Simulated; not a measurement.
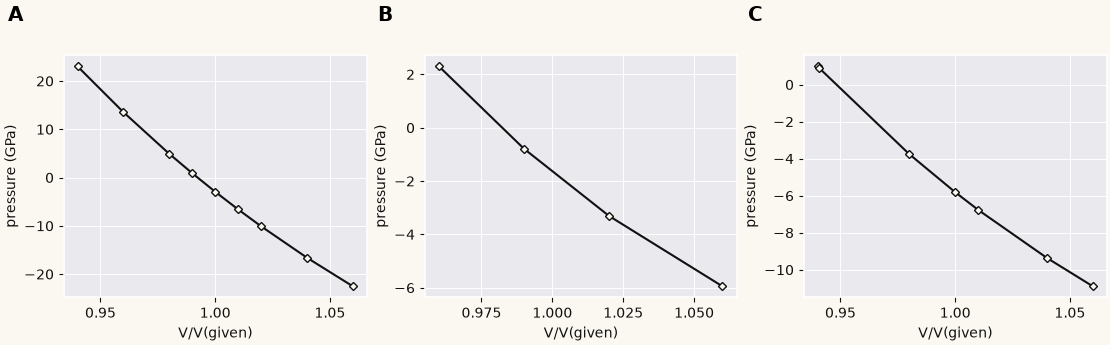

Each panel shows the pressure against V/V(given) for one of these solids: BN, F-43m (No. 216), 5.9 Å³/atom; CdAg, Pm-3m (No. 221), 18.5 Å³/atom; Ti, P6_3/mmc (No. 194), 17.7 Å³/atom.

Method: periodic Kohn-Sham DFT of a crystal at fixed atoms, scaled to the stated factor times the given cell; pressure positive in compression. Level: PBEsol.

Which panel belongs to which solid?

Answer. A is BN (pressure from −22.5 GPa to 23.0 GPa); B is CdAg (pressure from −5.948 GPa to 2.300 GPa); C is Ti (pressure from −10.9 GPa to 1.0 GPa).

For BN, limits of the calculation: PAW files made with PBE.

For Ti, limits of the calculation: no gap: field gradients move with the k mesh; the atomic fractions, and in a volume scan the shape, are frozen while scaling, which makes layered, chain and framework solids too stiff.

Timing: 20 timed runs behind this (inputs of 2 atoms) needed 0.97 to 13 s of wall time each (median 4.1 s), on one thread of Intel Xeon 6975P-C (Granite Rapids). The hosts were shared with other jobs. The program was a development build.
